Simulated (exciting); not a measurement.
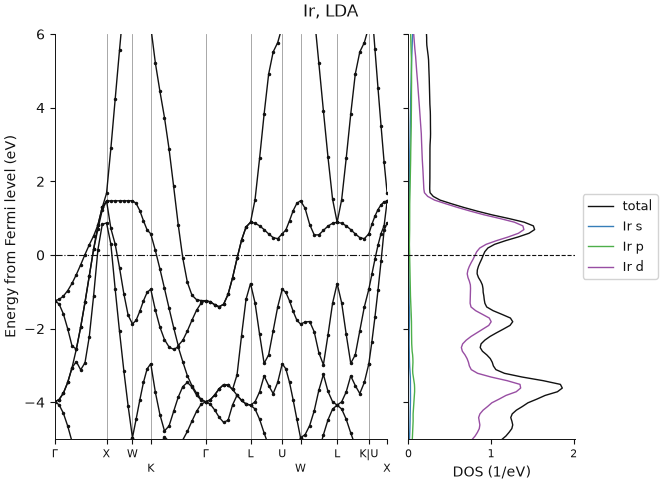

Band structure and density of states. Energies are counted from the Fermi level. The partial curves are projected inside the muffin-tin spheres; the rest of the total lies in parts that aren't drawn and between the spheres.

Input of the run:

```xml
<input>
  <title>Ir</title>
  <structure speciespath="./" tshift="false">
    <crystal scale="1">
      <basevect>0.000000000000 3.619959364333 3.619959364333</basevect>
      <basevect>3.619959364333 0.000000000000 3.619959364333</basevect>
      <basevect>3.619959364333 3.619959364333 0.000000000000</basevect>
    </crystal>
    <species speciesfile="Ir.xml" rmt="2.3">
      <atom coord="0.000000000000 0.000000000000 0.000000000000"/>
    </species>
  </structure>
  <groundstate do="fromscratch" ngridk="12 12 12" rgkmax="9" gmaxvr="14" lmaxapw="10" lmaxmat="10" lmaxvr="8" xctype="LDA_PW" stype="Fermi Dirac" swidth="0.00183747" nempty="12" ValenceRelativity="iora*" epsengy="1e-05" epspot="1e-05" maxscl="60" outputlevel="normal"/>
  <properties>
    <bandstructure>
      <plot1d>
        <path steps="80">
          <point coord="0 0 0" label="G"/>
          <point coord="0.5 0 0.5" label="X"/>
          <point coord="0.5 0.25 0.75" label="W"/>
          <point coord="0.375 0.375 0.75" label="K"/>
          <point coord="0 0 0" label="G"/>
          <point coord="0.5 0.5 0.5" label="L"/>
          <point coord="0.625 0.25 0.625" label="U"/>
          <point coord="0.5 0.25 0.75" label="W"/>
          <point coord="0.5 0.5 0.5" label="L"/>
          <point coord="0.375 0.375 0.75" label="K" breakafter="true"/>
          <point coord="0.625 0.25 0.625" label="U"/>
          <point coord="0.5 0 0.5" label="X"/>
        </path>
      </plot1d>
    </bandstructure>
    <dos nwdos="300" winddos="-0.6 0.5" inttype="tetra" ngrdos="100" nsmdos="2" lmirep="true"/>
    <chargedensityplot>
      <plot3d>
        <box grid="14 14 14">
          <origin coord="0 0 0"/>
          <point coord="1 0 0"/>
          <point coord="0 1 0"/>
          <point coord="0 0 1"/>
        </box>
      </plot3d>
    </chargedensityplot>
    <elfplot>
      <plot3d>
        <box grid="14 14 14">
          <origin coord="0 0 0"/>
          <point coord="1 0 0"/>
          <point coord="0 1 0"/>
          <point coord="0 0 1"/>
        </box>
      </plot3d>
    </elfplot>
    <exccplot>
      <plot3d>
        <box grid="14 14 14">
          <origin coord="0 0 0"/>
          <point coord="1 0 0"/>
          <point coord="0 1 0"/>
          <point coord="0 0 1"/>
        </box>
      </plot3d>
    </exccplot>
  </properties>
</input>
```

System: fcc Ir, space group Fm-3m (No. 225), 1 atom in the primitive cell.

exciting; LDA, all-electron LAPW+lo, shipped species files, valence relativity iora*, no spin polarisation, no spin-orbit coupling, 12×12×12 k mesh, Fermi-Dirac smearing of 0.05 eV.

**Does this material conduct, going by its bands?**

A metal: 4 bands cross the Fermi level along this path.

**What is the density of states at the Fermi level?**

The density of states at the Fermi level is about 0.91 per eV and cell (mean within 0.25 eV).

**Which states dominate at the Fermi level?**

By projected weight, the states within 0.3 eV of the Fermi level are Ir d almost alone (inside the spheres).

**On which lines of the path do bands cross the Fermi level?**

Bands cross the Fermi level on Γ–X, X–W, K–Γ, Γ–L and U–X, and not on W–K, L–U, U–W, W–L and L–K.

**Which levels at W lie nearest to the Fermi level?**

At W the nearest levels lie 1.87 eV below and 1.47 eV above the Fermi level.

Spin-orbit coupling is left out, which matters for Ir. Bands are joined in order of energy, so crossings between the computed points show as kinks or gaps.

The LDA band structure behind this needed 57 s on one thread of Arm Neoverse V2. The command was `OMP_NUM_THREADS=1 exciting_smp`. The host was shared with other jobs, which can slow a run.
